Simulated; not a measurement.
System: Ge (space group P6_3/mmc).

Method: all-electron LAPW DFT, no spin polarisation; energies at scaled volumes of the given cell, shape and fractions fixed, counted from the fit's minimum, third-order Birch-Murnaghan fit. All runs: no spin polarisation.

```
       setting                                   value
        k mesh                                   8×8×4
   occupations                             Fermi–Dirac
smearing width                                 0.05 eV
    potentials  all electron LAPW, scalar relativistic
```

Predict the pressure against volume, with one curve for each functional. The cases: r2SCAN; LDA.

The fitted equilibrium volumes, smallest first, are LDA 22.183, r2SCAN 22.833 Å³/atom. The fitted bulk moduli, smallest first, are LDA 70.4, r2SCAN 70.5 GPa. For r2SCAN, the pressure falls from 5.14 GPa at volume 21.46 Å³/atom to −3.52 GPa at 24.20 Å³/atom, and changes sign near 22.84 Å³/atom. For LDA, the pressure falls from 2.54 GPa at volume 21.46 Å³/atom to −5.06 GPa at 24.20 Å³/atom, and changes sign near 22.19 Å³/atom.

r2SCAN:
```tsv
volume (Å³/atom)	pressure (GPa)
21.46	5.14
21.92	3.23
22.38	1.53
22.83	0.01
23.29	-1.32
23.75	-2.47
24.20	-3.52
```

LDA:
```tsv
volume (Å³/atom)	pressure (GPa)
21.46	2.54
21.92	0.86
22.38	-0.59
22.83	-1.90
23.29	-3.08
23.75	-4.13
24.20	-5.06
```

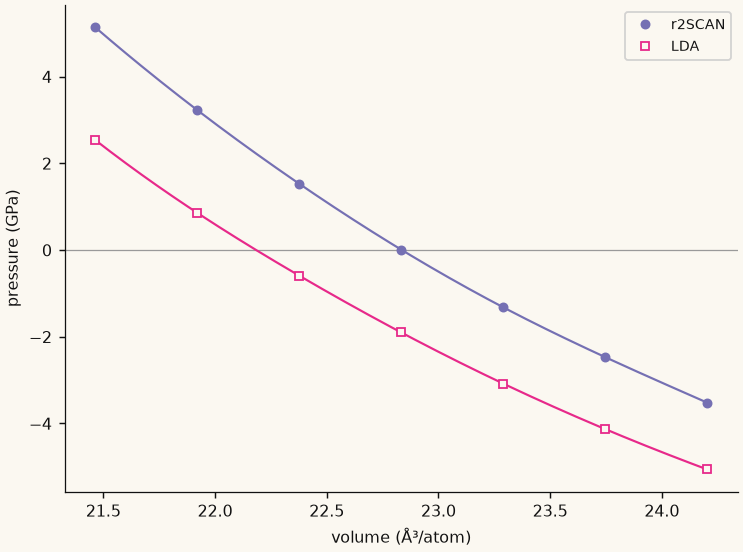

Keep in mind: the atomic fractions, and in a volume scan the shape, are frozen while scaling, which makes layered, chain and framework solids too stiff.

Wall time of the runs with 4 atoms in the input: LDA equation of state, 2.1 min; r2SCAN equation of state, 2.3 min. They ran on 2 threads of Arm Neoverse V2. This isn't a like-for-like benchmark. The hosts were shared with other jobs. The program was a development build.
